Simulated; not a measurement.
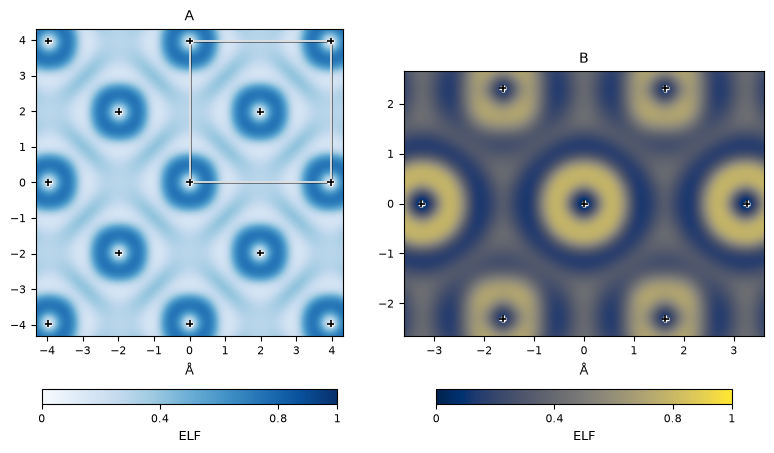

The ELF of 2 systems, each on a plane through atoms (crosses mark nuclei in the plane).

The calculation used an electronic-structure code, DFT r2SCAN, scalar-relativistic, plane waves, PAW.

System 1: NbRu, the (11̄0) plane of the conventional cell. Space group Pm-3m; changed on purpose from its base cell (volume × 1.10); computed pressure about −19 GPa in this cell; computed without spin polarisation.

```
Nb Ru
1.0
     3.26065    0.00000    0.00000
     0.00000    3.26065    0.00000
     0.00000    0.00000    3.26065
Nb Ru
1 1
Direct
  0.00000 0.00000 0.00000
  0.50000 0.50000 0.50000
```

System 2: Re, the (010) plane of the conventional cell. Space group Fm-3m; changed on purpose from its base cell (volume × 1.06); computed pressure about −20 GPa in this cell; computed without spin polarisation.

Question: Match each panel to its system.

Answer: Panel A is system 2, Re: the plane holds Re. Re–Re (2.81 Å): the ELF is about 0.40 at the midpoint. Panel B is system 1, NbRu: the plane holds Nb and Ru. Nb–Ru (2.82 Å): the ELF is about 0.25 at the midpoint (no localised pair shows between them).

Cost: of two timed runs behind this (r2SCAN single point), the shorter took 5.6 s of wall time and the longer 23 s, on one thread of Arm Neoverse V2 or Intel Xeon at 2.5 GHz (Skylake/Cascade Lake). The hosts were shared, so the times are rough. The program was a development build.
